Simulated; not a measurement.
## Run report: C, single-point calculation

C (slab, 8 atoms in the cell), computed with DFT r2SCAN, scalar-relativistic, plane waves, PAW, no spin polarisation.

The structure derives from a Materials Project entry. It belongs to a series of runs on one base structure; here: functional: r2scan.

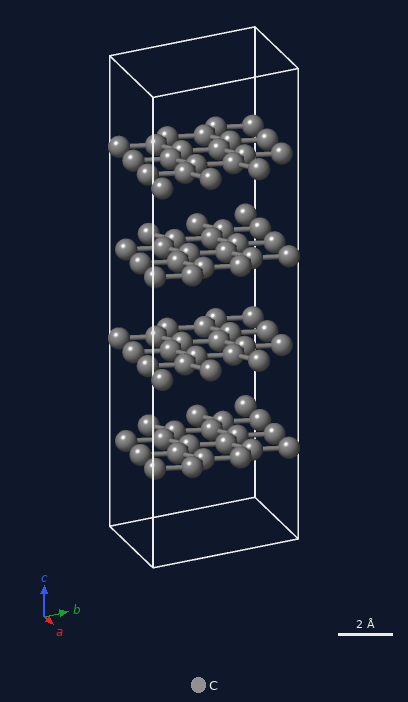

*The structure (ball-and-stick view of the 3 × 3 repeat of the cell, with the vacuum cut short, seen slightly off an axis).*

Near neighbours in the crystal (not all of them lie inside the picture): C has 3 C at 1.42 Å.

### Summary

```json
{"quantity": "outcome", "value": "converged"}
{"quantity": "electrons treated", "value": "32"}
{"quantity": "free energy", "value": "−2013.2980 eV"}
{"quantity": "vacuum level above the Fermi level, top face", "value": "4.28 eV"}
{"quantity": "vacuum level above the Fermi level, bottom face", "value": "4.28 eV"}
{"quantity": "Fermi energy", "value": "1.557 eV"}
{"quantity": "gap on the k-point mesh", "value": "0.09 eV"}
{"quantity": "work function (upper face)", "value": "4.28 eV"}
{"quantity": "largest force (length of the vector)", "value": "0.010 eV/Å"}
{"quantity": "hardware", "value": "1 thread of Arm Neoverse V1, 24 GiB of memory available, shared host"}
{"quantity": "wall time", "value": "57 s"}
{"quantity": "peak memory", "value": "0.62 GiB"}
```

The program warns: the exchange-correlation potential is rough where the density is thin.

### The input
```yaml
crystal:
  lattice:
    - [2.4591610453, 0.0, 0.0]
    - [-1.2295805226, 2.129186275, 0.0]
    - [0.0, 0.0, 25.9848011825]
  atoms:
    - { symbol: C, position: [0.5833201462, 0.1666402924, 0.288630263] }
    - { symbol: C, position: [0.9166798538, 0.8333597076, 0.288630263] }
    - { symbol: C, position: [0.0833201462, 0.1666402924, 0.4295431061] }
    - { symbol: C, position: [0.4166798538, 0.8333597076, 0.4295431061] }
    - { symbol: C, position: [0.5833201462, 0.1666402924, 0.5704568939] }
    - { symbol: C, position: [0.9166798538, 0.8333597076, 0.5704568939] }
    - { symbol: C, position: [0.0833201462, 0.1666402924, 0.711369737] }
    - { symbol: C, position: [0.4166798538, 0.8333597076, 0.711369737] }
basis:
  ecutwfc: 500
kpoints:
  mp_grid: { grid: [15, 15, 1] }
hamiltonian:
  xc: r2scan
scf:
  occupations: { method: gaussian, width: 0.1 }
output:
  forces: true
  stress: true
  eigenvalues: true
  write_density: true
  write_potential: true
  elf: true
  volumetric_format: npy
efield:
  axis: 3
  dipole_correction: true
  ramp_width: 0.04
```

Command:
```bash
dft run input.yaml --threads 1 --pin off --max-ram 2560MiB --backend cpu --events-out ev --progress --plain --runs-dir out
```

### Output
```
Engine: dft, aarch64-unknown-linux-gnu
Pseudopotentials: kind: paw
Pseudopotential: C, paw, valence charge 4, recommended cutoff 500 eV (meta_gga), C.paw
Functional definition: r2SCAN
  parameter k0 = 0.174
  parameter k1 = 0.065
  parameter a1 = 4.9479
  exchange = r2scan_x(k0 = k0, k1 = k1, a1 = a1)
  correlation = r2scan_c
Crystal: 8 atoms, lattice volume = 136.057 Å³
Basis set: ecut = 500 eV, 3509 PW (Γ), exchange–correlation on 72×72×768 points (64 copies of the dense FFT grid, shifted against one another)
Bands: 24, of which v1, the nominal top of the filled ones, is band 16 counted from 1 (15 counted from 0)
Symmetry: 4 space group operations
k-points: 64 of 225
Non-local potential: C, projectors of the file, l = 0: 2, l = 1: 2, l = 2: 1
PAW form: soft (Blöchl's): semilocal exchange-correlation on the pseudo side does not see the compensation charge
PAW frozen core: C, regenerated for the run's functional (the file was generated under x = pbe(κ = 0.804, μ = 0.2195149727645171), c = pbe(β = 0.06672455060314922))
PAW one-centre angular grid: C, 302 points (default); XC on 239 of its mesh's 2573 points in the sphere
Initial density: superposition of atomic densities (neutral atoms: chi_scale 0, normalization atom), corrected by the library's trained network
Initial wavefunctions: pseudopotential atomic-orbital guess
Functional: x = r2scan, c = r2scan; τ floored in thin density (d = 2e-4 eV/Å³)
SCF iter   1: F=—  HF=-2013.141906 eV  |F-HF|=—  |Δ(HF+E_count)|=         —  Δρ=5.73e-3  dr2=1.31e-2  dr2_τ=1.64e0  ethr=1.77e-3  p=0.000 e·Å  D=3.64e-15 V/Å  ΔV_dip=-0.00 eV  dr2_dipole=4.48e-8  V_vac-E_F(+/−)=4.28/4.28 eV  ⟨swp⟩=7.6  Hψ=8546  notcnv=0
efield: sawtooth ramp at fractional position 0.9800 (placed from the atoms, in the widest stretch of the axis that holds none; the zero of the levels goes with the place), width 0.0400; the density the first Hamiltonian is built on has a dipole p = 0.000 e·Å; the dipole correction subtracts the counter field D = 3.64e-15 V/Å, which shifts the + side's vacuum level by -0.00 eV against the − side's; the planar-averaged density in the ramp window peaks in size at 6.2e-5 e/Å³
preconditioner: auto → LDOS  [metal: Δε(μ)=0.087 eV  Ē_g=16.041 eV  σ=0.100 eV  W_gap=0.46  n_scr=16 (ndim 8)  ℏωp=18.0 eV  f_vac=0.445  D(μ)=0.26/eV (n_scr^D=4)  β→1.0]
SCF iter   2: F=—  HF=-2013.298177 eV  |F-HF|=—  |Δ(HF+E_count)|=   1.56e-1  Δρ=9.19e-4  dr2=1.41e-3  dr2_τ=3.64e-5  ethr=4.09e-5  p=0.000 e·Å  D=4.35e-5 V/Å  ΔV_dip=-0.00 eV  dr2_dipole=9.14e-8  V_vac-E_F(+/−)=4.26/4.26 eV  ⟨swp⟩=2.3  Hψ=3402  notcnv=0  defer=213
SCF iter   3: F=—  HF=-2013.298727 eV  |F-HF|=—  |Δ(HF+E_count)|=   5.49e-4  Δρ=5.97e-4  dr2=2.51e-3  dr2_τ=2.26e-5  ethr=4.42e-6  p=-0.000 e·Å  D=-2.33e-5 V/Å  ΔV_dip=0.00 eV  dr2_dipole=2.73e-8  V_vac-E_F(+/−)=4.32/4.32 eV  ⟨swp⟩=2.9  Hψ=2999  notcnv=0  defer=213
SCF iter   4: F=—  HF=-2013.298013 eV  |F-HF|=—  |Δ(HF+E_count)|=   7.14e-4  Δρ=8.48e-5  dr2=6.44e-6  dr2_τ=5.24e-7  ethr=4.42e-6  p=-0.000 e·Å  D=-1.21e-6 V/Å  ΔV_dip=0.00 eV  dr2_dipole=3.87e-10  V_vac-E_F(+/−)=4.28/4.28 eV  ⟨swp⟩=2.0  Hψ=1921  notcnv=0  defer=213
SCF iter   5: F=—  HF=-2013.298021 eV  |F-HF|=—  |Δ(HF+E_count)|=   7.74e-6  Δρ=2.58e-5  dr2=4.04e-7  dr2_τ=8.60e-8  ethr=2.01e-8  p=0.000 e·Å  D=1.91e-6 V/Å  ΔV_dip=-0.00 eV  dr2_dipole=1.65e-10  V_vac-E_F(+/−)=4.28/4.28 eV  ⟨swp⟩=2.2  Hψ=2434  notcnv=0  defer=213
SCF iter   6: F=-2013.298021 eV  HF=-2013.298021 eV  |F-HF|=6.54e-9  |Δ(HF+E_count)|=   2.72e-7  Δρ=5.15e-6  dr2=3.16e-8  dr2_τ=1.64e-9  ethr=3.13e-10  p=-0.000 e·Å  D=-5.45e-7 V/Å  ΔV_dip=0.00 eV  dr2_dipole=1.67e-11  V_vac-E_F(+/−)=4.28/4.28 eV  ⟨swp⟩=17.9  Hψ=13309  notcnv=0
SCF 1 converged in 6 iterations: F = -2013.298021 eV  dr2 = 3.16e-8
  greatest PAW one-centre occupation: 0.686 electrons in one spin orbital (limit 2), on the C atom at site 5 (counted from 0), in its partial waves of l = 0
WARN: The output density's exchange-correlation potential varies sharply where the density is thin. Do not read a vacuum level from v_tot or v_xc, or from such a field of the output density. On a cell that repeats whose density bears no net charge and no dipole along the vacuum's axis use v_es (v_loc + v_h of the components); under efield.dipole_correction with no amplitude use v_es + v_field, which holds any external_charges[].barrier, or the levels of the report's work_function block, which leave it out; under a non-zero efield.amplitude the vacuum is tilted and has no level; on a cell that repeats and bears such a dipole with no correction it is tilted too, and efield.dipole_correction with no amplitude gives each side of its ramp a level where efield: is served; in a cell that repeats whose density bears a net charge (total_charge, or a fill off its count) it is curved and has none; of a slab under crystal.periodic whose density bears no net charge use v_es, which has a level on each side, short of where the two are joined; of another it falls or rises all the way out and has none; of a slab beside external_charges read slab_vacuum_level instead, which it has where they leave it neutral. The grid or the basis barely resolves most such structure, and the values can differ between equally converged runs; as a rule a tighter scf.convergence.dr2_threshold does not remove it. Where the density itself ripples (under the LDA too) a higher basis.ecutwfc lessens it. The files hold the spikes' plane waves up to the density's cutoff. Files: v_tot_of_output_density and the like, and their columns of v_z.tsv (output.write_potential); v_xc_of_output_density and the like, and their columns of v_comp_z.tsv (output.write_potential_components). Measured: with its Gaussian average of σ = 0.25 Å subtracted twice, the exchange-correlation potential is over 0.1 eV at 2542 of the grid points where the equally averaged density (valence and model cores) is under 1e-3 e/Å³, and 0.389 eV at the most among them, at an averaged density of 3.0e-9 e/Å³. The input density's (outcome.potential() and, of a run that writes arrays, v_tot and v_xc) is over 0.1 eV, so measured, at 142 points of its own thin density, 0.384 eV at the most. See output.write_potential in the manual, Limitations
SCF converged after 6 iterations
Free energy (F): -2013.298021 eV
Harris-Foulkes:  -2013.298021 eV  (|F-HF|=6.54e-9)
Internal energy: -2013.296708 eV  (E = F + TS)
E sigma→0 (E₀):  -2013.297364 eV
Entropy (-TS):   -0.001313 eV (-0.164 meV/atom)
Fermi energy:    1.557202 eV
Dipole field:    D = 0.000006 V/Å  (p = 0.000005 e·Å, saw-weighted, corrected)
Work function:   Φ+ = 4.2796 eV   Φ− = 4.2798 eV
Levels:          The Fermi level and band energies are counted from a zero that moves with the ramp; work functions are not
--- Per-component energies (eV) ---
  E_band       = -262.642789
  E_kinetic    = 725.940972
  E_local      = -17037.010455  (includes V_loc(G=0)·N_el)
  E_nonlocal   = 215.369321
  E_hartree    = 8190.203081
  E_xc         = -377.321375
  E_vxc        = -522.854683  (∫ρ·V_xc dr)
  E_paw        = -806.946699  (= ΣΔE_a)
  E_vpaw       = -53.926290  (= ΣTr[D̂ρ^β])
  E_aug_tail   = 0.000042  (compensation charges beyond the density's cutoff)
  E_vtau       = 29.442499  (kinetic-family band-sum trace: ∫τ·v_τ [+ j·A + Jᵃ·Aᵃ] dr)
  E_efield     = 0.000000  (sawtooth field / dipole correction)
  E_vefield    = 0.000000  (∫n·V_field dr)
  E_ewald      = 7076.666596
  E_core_change = -0.198190  (= ΣΔE_core)
  E_smearing   = -0.001313  (= −TS)
  E_closure    = 0.000000  (closes the sum)
  Σ components = -2013.298021   (vs F -2013.298021, Δ=0.00e0)
--- Forces (eV/Å), atoms counted from 1 ---
  atom   1  C      0.00000000     0.00359091     0.00964578
  atom   2  C     -0.00000000    -0.00359091     0.00964578
  atom   3  C      0.00000000     0.00393632    -0.00140905
  atom   4  C     -0.00000000    -0.00393632    -0.00140905
  atom   5  C      0.00000000     0.00393614     0.00140715
  atom   6  C     -0.00000000    -0.00393614     0.00140715
  atom   7  C      0.00000000     0.00359008    -0.00964875
  atom   8  C     -0.00000000    -0.00359008    -0.00964875
  max |Σ_I F_I| component: 9.74e-6 eV/Å
--- Stress (GPa, compression-positive) ---
       -0.771237       0.000000      -0.000000
        0.000000      -0.764404       0.000000
       -0.000000       0.000000      -0.236395
  P = ⅓ Tr σ = -0.5907 GPa (-5.907 kbar)
--- Band table (eV; the first three rows and the last of 64) ---
  k-point 0: bands = ["-19.3292", "-19.2972", "-19.2520", "-19.2114", "-7.0488", "-6.7578", "-6.3688", "-6.0257", "-1.7001", "-1.6990", "-1.6936", "-1.6936", "-1.6919", "-1.6873", "-1.6857", "-1.6849", "5.2260", "5.4733", "5.9735", "6.7694", "7.1224", "8.4847", "8.9602", "10.2703"]
  k-point 1: bands = ["-19.2174", "-19.1856", "-19.1408", "-19.1004", "-6.9139", "-6.6239", "-6.2363", "-5.8947", "-2.1517", "-2.1513", "-2.1451", "-2.1409", "-1.9372", "-1.9359", "-1.9287", "-1.9222", "5.3681", "5.6169", "6.1152", "6.9118", "7.2608", "8.6223", "9.0912", "10.3418"]
  k-point 2: bands = ["-18.8828", "-18.8517", "-18.8077", "-18.7681", "-6.5109", "-6.2241", "-5.8412", "-5.5041", "-3.3666", "-3.3643", "-3.3564", "-3.3487", "-2.5376", "-2.5359", "-2.5283", "-2.5212", "5.7944", "6.0478", "6.5403", "7.3391", "7.6754", "9.0331", "9.4777", "10.3391"]
  k-point 63: bands = ["-15.3110", "-15.2876", "-15.2537", "-15.2226", "-9.4237", "-9.4104", "-9.3891", "-9.3688", "-7.2639", "-7.2557", "-7.2409", "-7.2263", "-2.3315", "-2.1038", "-1.8066", "-1.5522", "4.9656", "5.1339", "5.3531", "5.5396", "10.4172", "10.7009", "11.0899", "11.9053"]
```

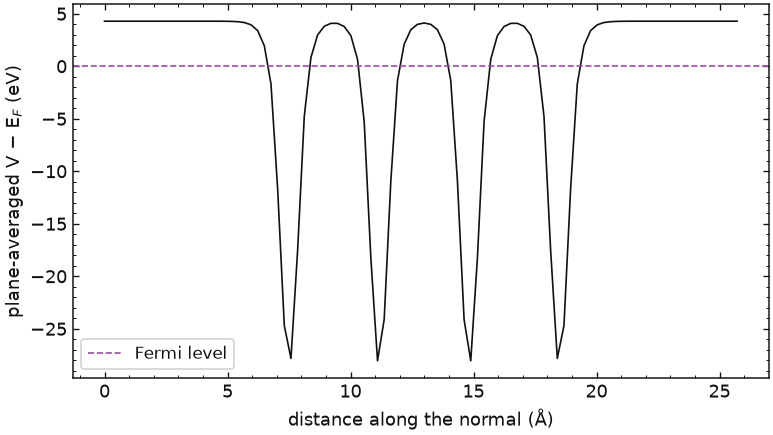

*Plane average of the electrostatic potential energy of an electron across the cell, from the Fermi level.*

The vacuum level lies 4.28 eV above the Fermi level.

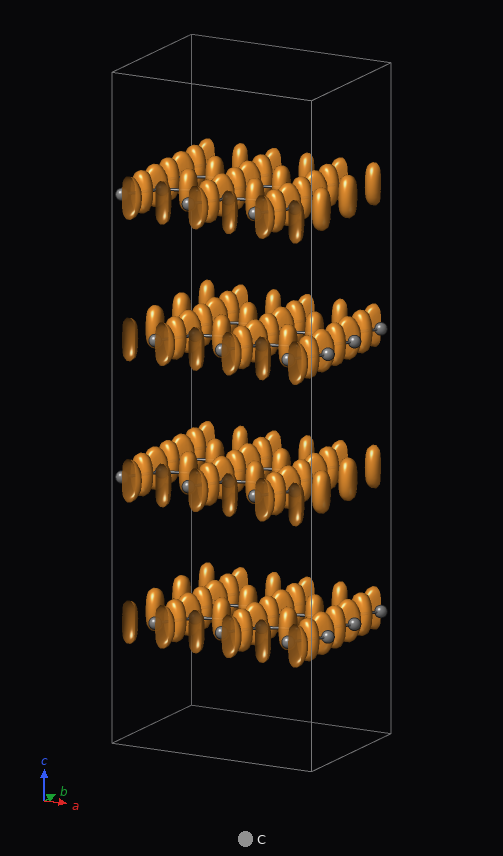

*Isosurface of the electron localisation function at 0.85 (orange), seen slightly off an axis. Core shells and regions of very low density are left out. Sticks mark near contacts.*

Counts are for one cell; the picture repeats the cell along the surface. Profiles from the grid: C–C (1.42 Å): the ELF peaks at about 0.95 between the atoms, which marks a covalent bond. In a PAW calculation such maps are meaningful between the atoms, not at the nuclei.

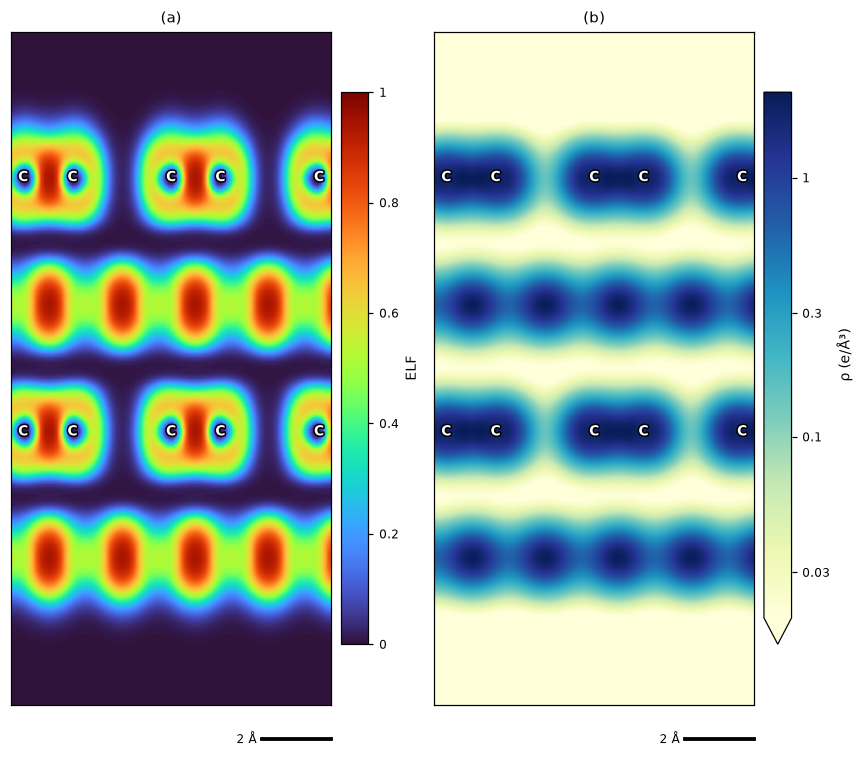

*(a) electron localisation function; (b) valence electron density on the (110) plane of the calculation cell, a cut from vacuum to vacuum.*

Atoms in the plane: C. C–C (1.42 Å): the density is about 2.1 e/Å³ at the midpoint; the ELF peaks at about 0.95 between the atoms, which marks a covalent bond. The density dies away to nearly zero in the vacuum.
